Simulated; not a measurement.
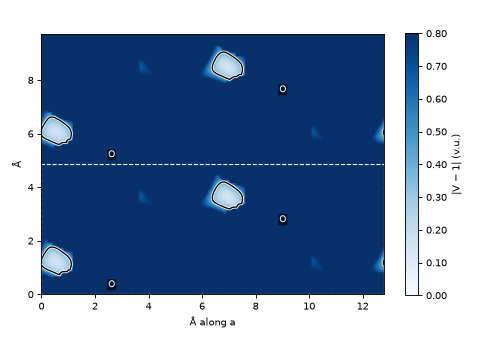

Bond-valence mismatch |V − 1| for Li+ in Ta2O5 (C2/c) on the section z = 0.125 (parallel to a and b; the dashed line is one cell); the black line is the 0.4 v.u. contour, and values above the scale's top are cut off.

At each point the valence sum V of a Li+ ion is computed from the anions within 5 Å (s = exp((R0 − d)/b), R0 fitted to published crystal structures with b = 0.37 Å; R0: Li+–O 1.449 Å). Points too close to the other cations are excluded (2.2 Å from Ta). Li+ is a guest here, not part of the formula. This is an empirical screen for pathways, not an energy calculation.

Source of the atomic positions: the geometry relaxed (final pressure about 5.4 GPa) with the program, DFT, PAW plane waves, pbe.

```cif
data_structure
_symmetry_space_group_name_H-M 'C2/c'
_symmetry_Int_Tables_number 15
_cell_length_a 12.7853
_cell_length_b 4.8537
_cell_length_c 5.5276
_cell_angle_alpha 90.000
_cell_angle_beta 104.264
_cell_angle_gamma 90.000
_cell_volume 332.45
loop_
_atom_site_label
_atom_site_type_symbol
_atom_site_symmetry_multiplicity
_atom_site_Wyckoff_symbol
_atom_site_fract_x
_atom_site_fract_y
_atom_site_fract_z
_atom_site_occupancy
Ta1 Ta 8 f 0.63960 0.74546 0.76288 1
O1 O 4 e 0.00000 0.09396 0.75000 1
O2 O 8 f 0.89192 0.55714 0.53145 1
O3 O 8 f 0.79474 0.92715 0.87184 1
```

Question: In the whole crystal, how are the regions below 0.4 v.u. connected?

Answer: No path at this level: the regions are isolated pockets that do not connect across cells.

Question: At which mismatch do paths open?

Answer: No path opens below 0.7 v.u. These are grid estimates, good to about 0.1 v.u.

Timing: the run behind this (14 atoms in its input) took 2.9 min (wall time) on 2 threads of Arm Neoverse V1, with a peak memory of 0.6 GiB. Launch command: `dft run input.yaml --threads 2 --pin off --max-ram 2560MiB --backend cpu --events-out ev --progress --plain --runs-dir out`. The host was shared, and the program was a development build.
